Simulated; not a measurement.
**Energy of CdS along an even scaling of the cell**

System: CdS (P6₃mc, 4 atoms in the cell).
Method: Kohn-Sham DFT of a periodic cell, PBE, all-electron LAPW, scalar-relativistic, no spin polarisation.

The 7 runs differ only in the geometry, by an even scaling of the cell at fixed fractional positions. The structure derives from an entry of the Crystallography Open Database.

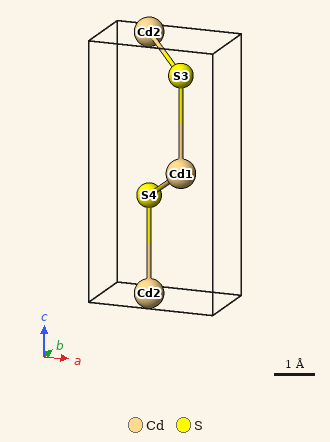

Figure 1. The structure of run 4 (ball-and-stick view of the cell of the calculation, seen slightly off an axis; atoms are numbered from 1 in the order of the input).

## Input of run 4
```yaml
crystal:
  lattice:
    - [4.15, 0.0, 0.0]
    - [-2.075, 3.5940054257, 0.0]
    - [0.0, 0.0, 6.737]
  atoms:
    - { symbol: Cd, position: [0.6666666667, 0.3333333333, 0.5] }
    - { symbol: Cd, position: [0.3333333333, 0.6666666667, 0.0] }
    - { symbol: S, position: [0.6666666667, 0.3333333333, 0.875] }
    - { symbol: S, position: [0.3333333333, 0.6666666667, 0.375] }
kpoints:
  mp_grid: { grid: [7, 7, 4] }
scf:
  occupations: { method: fermi_dirac, width: 0.05 }
hamiltonian:
  xc: pbe
  pseudopotentials: { kind: all_electron, lapw: { basis_error: 0.001 } }
output:
  forces: true
  stress: true
  eigenvalues: true
```

Command:
```bash
dft run input.yaml --threads 2 --pin off --max-ram 6144MiB --backend cpu --events-out ev --progress --plain --runs-dir out
```

Run 6 differs from it as follows:
```diff
-    - [4.15, 0.0, 0.0]
-    - [-2.075, 3.5940054257, 0.0]
-    - [0.0, 0.0, 6.737]
+    - [4.2046115259, 0.0, 0.0]
+    - [-2.1023057629, 3.6413003944, 0.0]
+    - [0.0, 0.0, 6.8256549035]
```

## Results, with one run withheld

| run | volume per atom (Å³) | free energy per atom, from the lowest run given (meV) | pressure (GPa) | gap on the mesh (eV) |
| --- | --- | --- | --- | --- |
| 1 | 23.614 | 44.24 | 6.55 | 1.34 |
| 2 | 24.116 | 26.35 | 4.90 | 1.29 |
| 3 | 24.618 | 13.33 | 3.43 | 1.24 |
| 4 | 25.121 | 4.70 | 2.11 | 1.20 |
| 5 | 25.623 | 0.00 | 0.92 | 1.15 |
| 6 | 26.126 | ? | ? | ? |
| 7 | 26.628 | 0.84 | −1.11 | 1.06 |

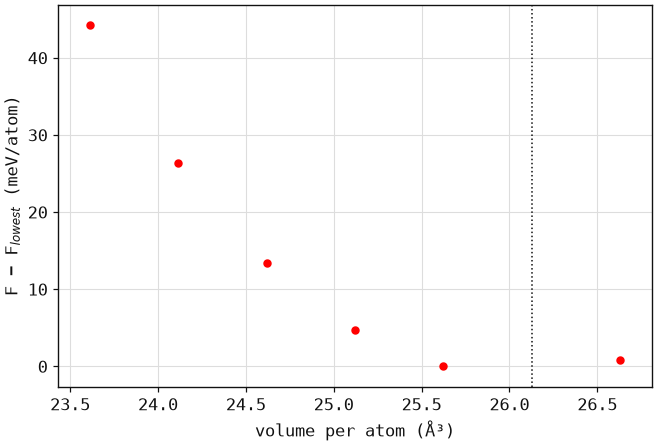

Figure 2. Free energy per atom of the runs given; the dotted line marks run 6.

What should run 6 give?

A cubic polynomial in V^(−2/3) (the Birch–Murnaghan form), fitted to the 6 runs given, misses them by at most 0.01 meV per atom. With x = V^(−2/3) − 0.11721 Å⁻², it reads F = 7.6461 + 5202.7 x + 7.715e+05 x² + 1.925e+06 x³ (meV per atom). At run 6 it gives −1.16 meV per atom, and the run itself gives −1.16. The slope of the fit gives a pressure −dF/dV of −0.15 GPa there, and the run prints −0.15 GPa. The fit has its minimum at 26.051 Å³ per atom, where V d²F/dV² gives 53.2 GPa. Cell shape and fractional positions are held, so this is the stiffness under even scaling; the relaxed bulk modulus wasn't computed. The gap on the mesh goes, without turning, from 1.34 eV in run 1 to 1.06 eV in run 7; run 6 has 1.10 eV. These are gaps of this functional on this mesh, which can miss the band edges; they aren't the measured gap.

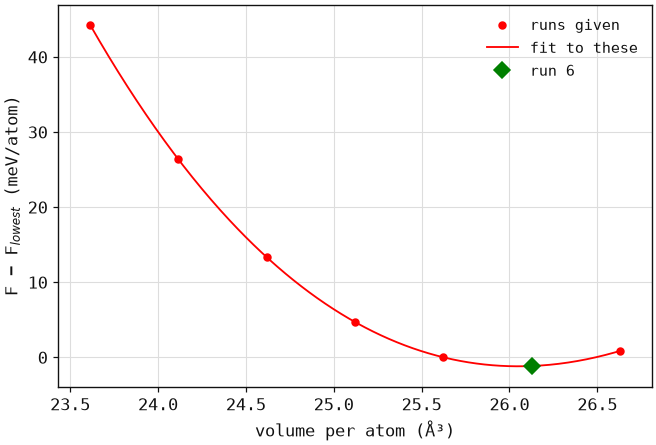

Figure 3. The fit and the withheld run.

## Output, shortened to warnings, some set-up lines, iterations and results (run 6)
```
Basis set: ecut = 239.1872662262078 eV, 881 PW (Γ), exchange–correlation at level 2
Symmetry: 12 space group operations
k-points: 24 of 196 (time reversal used)
Initial density: superposition of atomic densities (chi_scale 0.1, normalization cell, long waves kept (reshape's long-wave potential 0.00 eV rms))
[...]
SCF iter   1: F=—  HF=-326199.967652 eV  |F-HF|=—  |Δ(HF+E_count)|=         —  Δρ=3.72e-2  dr2=3.02e0  ethr=4.43e-3  ⟨swp⟩=2.0  Hψ=6694  notcnv=0
SCF iter   2: F=—  HF=-326198.942596 eV  |F-HF|=—  |Δ(HF+E_count)|=    1.03e0  Δρ=1.50e-2  dr2=4.51e-1  ethr=4.43e-3  ⟨swp⟩=3.0  Hψ=2988  notcnv=0
SCF iter   3: F=—  HF=-326198.866244 eV  |F-HF|=—  |Δ(HF+E_count)|=   7.64e-2  Δρ=7.88e-3  dr2=1.20e-1  ethr=6.64e-4  ⟨swp⟩=2.0  Hψ=2904  notcnv=0
SCF iter   4: F=—  HF=-326198.860406 eV  |F-HF|=—  |Δ(HF+E_count)|=         —  Δρ=2.37e-3  dr2=7.79e-3  ethr=1.15e-5  ⟨swp⟩=2.0  Hψ=4919  notcnv=0
SCF iter   5: F=—  HF=-326198.859178 eV  |F-HF|=—  |Δ(HF+E_count)|=   1.23e-3  Δρ=7.76e-4  dr2=6.79e-4  ethr=1.14e-5  ⟨swp⟩=2.1  Hψ=2742  notcnv=0
SCF iter   6: F=—  HF=-326198.860547 eV  |F-HF|=—  |Δ(HF+E_count)|=   1.37e-3  Δρ=2.61e-4  dr2=1.13e-4  ethr=9.99e-7  ⟨swp⟩=3.0  Hψ=2950  notcnv=0
SCF iter   7: F=—  HF=-326198.860883 eV  |F-HF|=—  |Δ(HF+E_count)|=   3.36e-4  Δρ=6.10e-5  dr2=7.89e-6  ethr=1.66e-7  ⟨swp⟩=3.0  Hψ=2989  notcnv=0
SCF iter   8: F=—  HF=-326198.860911 eV  |F-HF|=—  |Δ(HF+E_count)|=   2.81e-5  Δρ=1.97e-5  dr2=8.13e-7  ethr=1.16e-8  ⟨swp⟩=3.0  Hψ=3022  notcnv=0
SCF iter   9: F=-326198.860912 eV  HF=-326198.860912 eV  |F-HF|=7.74e-9  |Δ(HF+E_count)|=   1.18e-6  Δρ=3.39e-6  dr2=1.93e-8  ethr=1.20e-9  ⟨swp⟩=3.0  Hψ=3002  notcnv=0
SCF 1 converged in 9 iterations: F = -326198.860912 eV  dr2 = 1.93e-8
the search or the solves at the SCF's close seem to have found levels that the self-consistency loop had missed (the run counts 1). By its estimate they hold under 1e-12 electrons; where the run keeps them, the occupations were computed again with them
SCF converged after 9 iterations
Free energy (F): -326198.860912 eV
Harris-Foulkes:  -326198.860912 eV  (|F-HF|=7.74e-9)
Internal energy: -326198.860912 eV  (E = F + TS)
E sigma→0 (E₀):  -326198.860912 eV
Entropy (-TS):   -0.000000 eV (-0.000 meV/atom)
Fermi energy:    7.579644 eV
--- Per-component energies (eV) ---
  E_band       = -3497.705698
  E_kinetic    = 340773.363414
  E_xc         = -9815.450384
  E_electrostatic = -657156.773942  (all electrons and nuclei)
  E_smearing   = -0.000000  (= −TS)
  E_closure    = 0.000000  (closes the sum)
  E_atoms      = -326186.558096  (free atoms, spherical and without spin; not in F)
  Σ components = -326198.860912   (vs F -326198.860912, Δ=0.00e0)
  Basis errors (estimates in eV, not in F): energy 4.5e-4 per atom: plane waves 4.0e-4 (2.4e-4 summed), levels above the bands 1.5e-56, relativity 4.5e-8, radial functions 4.4e-5, core shells 1.5e-7; eigenvalues (radial functions only) 1.5e-6; not estimated: angular momenta, meshes, grids; target …
--- Forces (eV/Å), atoms counted from 1 ---
  atom   1  Cd    -0.00000000    -0.00000000    -0.06039146
  atom   2  Cd     0.00000000     0.00000000    -0.06039146
  atom   3  S     -0.00000000    -0.00000000     0.06038296
  atom   4  S      0.00000000     0.00000000     0.06038296
  max |Σ_I F_I| component: 1.70e-5 eV/Å
--- Stress (GPa, compression-positive) ---
       -0.322114      -0.000000      -0.000000
       -0.000000      -0.322114      -0.000000
       -0.000000      -0.000000       0.194087
  P = ⅓ Tr σ = -0.1500 GPa (-1.500 kbar)
```

Timing: 7 timed runs behind this (PBE single point; inputs of 4 atoms) needed 22 to 26 s of wall time each (median 24 s), on 2 threads of Intel Xeon at 2.7 GHz. The hosts were shared with other jobs. The program was a development build.
